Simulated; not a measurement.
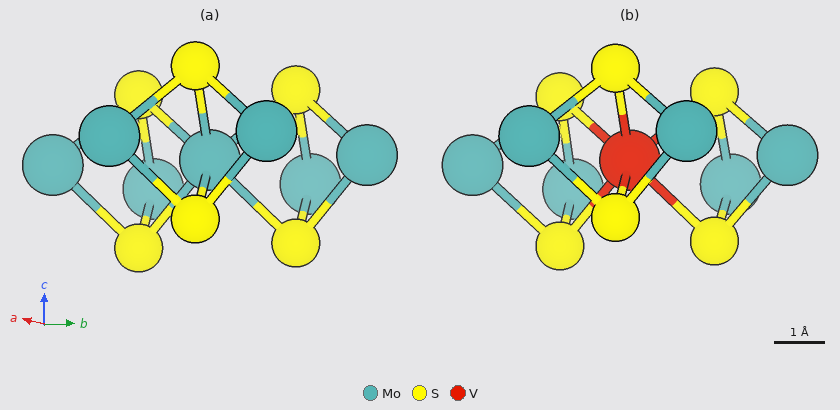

Left: perfect MoS2. Right: the same region with one point defect, after relaxing the atoms in a supercell of 39 sites. A ball-and-stick model of the atoms within 3.8 Å of one point, seen from a free direction.

All numbers below come from DFT PBE, scalar-relativistic, plane waves, PAW. Set-up: plane-wave cutoff 420 eV; k-point mesh 2 × 2 × 2; occupations gaussian; smearing width 0.01 eV; mesh shifted by (0.5, 0.5, 0.5); collinear spin. The cell is small and the k-mesh coarse, so the numbers are rough. The axes drawn are those of the host's conventional cell.

Which defect is it?

Answer. A molybdenum atom is replaced by vanadium.

The charge state of the cell is 0.

How does the lattice respond?

Answer. In the host the Mo atom has 6 S at 2.41 Å; the V atom ends with 6 S at 2.36 Å. Of the host's atoms, a sulfur atom moves furthest from its site, by 0.05 Å. The cell's net moment is 1.00 μB.

Wall time of the runs with 39 atoms in the input, where recorded: PBE single point, 65 s on 4 threads of AMD EPYC (Zen 3); PBE relaxation, 3.6 min on 4 threads of Intel Xeon Platinum 8488C (Sapphire Rapids). Each time covers all that its run computed. The machines were shared, and the program was a development build.
